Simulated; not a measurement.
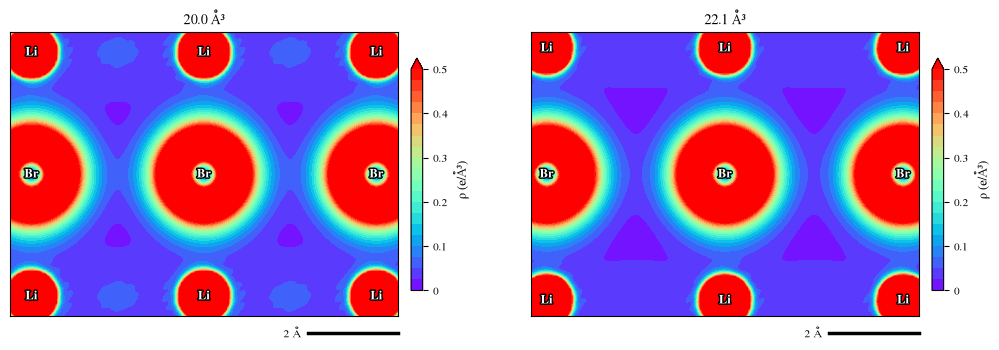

LiBr. The valence pseudo-density of cells scaled evenly to different volumes (given per atom above each panel), on the (011̄) plane of each (indices in the axes of the cell below), at one length scale and on one colour scale.

All numbers below come from an electronic-structure code, Kohn-Sham DFT of a periodic cell, r2SCAN, built-in PAW.

In a PAW calculation such maps are meaningful between the atoms, not at the nuclei.

The largest cell:

```
Br Li
1.0
     0.00000    2.80460    2.80460
     2.80460    0.00000    2.80460
     2.80460    2.80460    0.00000
Br Li
1 1
Direct
  0.50000 0.50000 0.50000
  0.00000 0.00000 0.00000
```

| volume (Å³/atom) | Li–Br contact in the plane (Å) | ρ at its midpoint (e/Å³) | pressure (GPa) | gap on the mesh (eV) | 
| --- | --- | --- | --- | --- |
| 19.98 | 2.713 | 0.210 | 0.9 | 6.02 | 
| 20.40 | 2.732 | ? | ? | ? | 
| 22.06 | 2.805 | 0.179 | −1.7 | 5.55 | 

Q: What values belong in the row with question marks?

A: Over the known rows ln ρ falls by 1.74 per Å of Li–Br distance (the line through the two), which gives 0.203 e/Å³ at 2.732 Å; the calculation gives 0.203 e/Å³. For the pressure, a straight line in volume between the neighbouring rows gives 0.4 GPa; the calculation gives 0.2. For the gap on the mesh, a straight line in volume between the neighbouring rows gives 5.93 eV; the calculation gives 5.92.

Time and hardware: 3 timed runs behind this (r2SCAN single point; inputs of 2 atoms) needed 1.2 to 1.7 s of wall time each, on 2 threads of Arm Neoverse V2. Launch command: `dft run input.yaml --threads 2 --pin off --max-ram 5632MiB --backend cpu --events-out ev --progress --plain --runs-dir out`. The hosts were shared, and the program was a development build.
